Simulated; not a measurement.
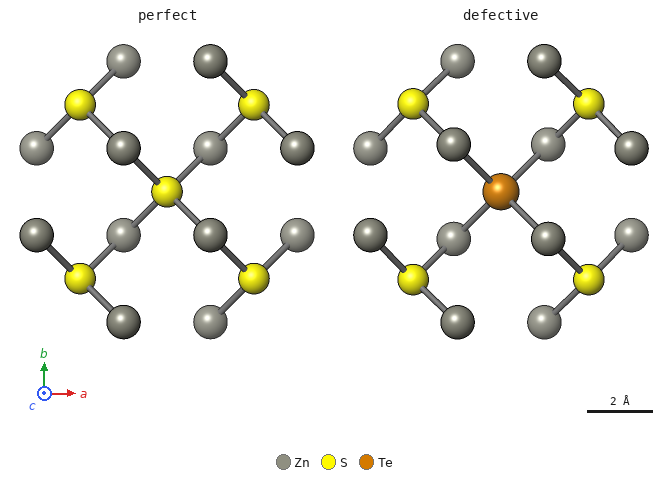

Left: perfect ZnS. Right: the same region with one point defect, after relaxing the atoms in a supercell of 54 sites. The picture is a ball-and-stick view of the atoms within 4.6 Å of one point, in a slice 5.0 Å thick across the line of sight, seen along the c axis.

Method: DFT, PBE, plane-wave PAW, default files, scalar-relativistic, frozen cores. Set-up: plane-wave cutoff 420 eV; k-point mesh 3 × 3 × 3; occupations fermi dirac; smearing width 0.01 eV; no spin polarisation. The axes drawn are those of the host's conventional cell.

Question: Which defect is it?

Answer: A sulfur atom is replaced by tellurium.

The charge state of the cell is 0.

Question: How does the lattice respond?

Answer: In the host the S atom has 4 Zn at 2.34 Å; the Te atom ends with 4 Zn at 2.55 Å. Of the host's atoms, a zinc atom moves furthest from its site, by 0.20 Å. Relaxing the atoms from the host's sites lowers the energy by 0.90 eV.

The run behind this (54 atoms in its input) needed 3.6 min (wall time) on 4 threads of Intel Xeon Platinum 8375C (Ice Lake), with a peak memory of 6.4 GiB. The machine was shared, so the time is rough. The program was a development build.
